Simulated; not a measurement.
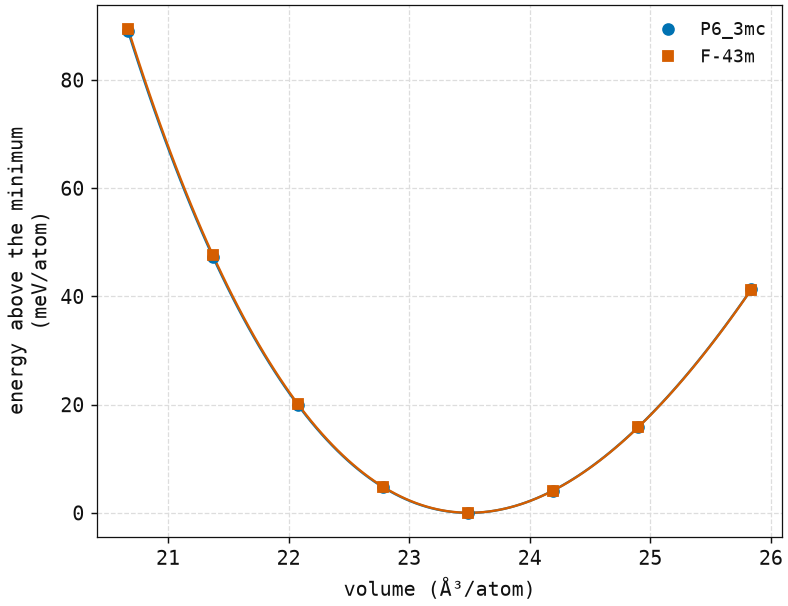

**Figure.** Energy above the minimum against volume, with one curve for each structure, for AlAs. Each energy curve has its own zero, so the curves don't rank the structures.

Settings that differ: P6_3mc: k mesh 9×9×4; F-43m: k mesh 8×8×8.

The fitted equilibrium volumes, smallest first, are P6_3mc 23.49, F-43m 23.50 Å³/atom. The fitted bulk moduli, smallest first, are P6_3mc 67.0, F-43m 67.1 GPa.

How it was computed, with an electronic-structure code: third-order Birch-Murnaghan fit to density functional energies at scaled volumes of the given relaxed cell, shape and atoms relaxed at each volume (as far as symmetry leaves them free); energies count from the fitted minimum; plane waves with PAW datasets, Γ-centred k mesh. Level: PBE, no spin polarisation.

```tsv
setting	value
wave cutoff	420 eV
occupations	Gaussian
smearing width	0.02 eV
```

Caveats: odd k mesh can miss points on the zone edge (P6_3mc).

Run times: 16 of the runs behind this (inputs of 2 to 4 atoms) needed 1.8 to 24 s of wall time each (median 9.6 s), on one thread of Arm Neoverse V1 or Arm Neoverse V2. The hosts were shared, and the program was a development build.
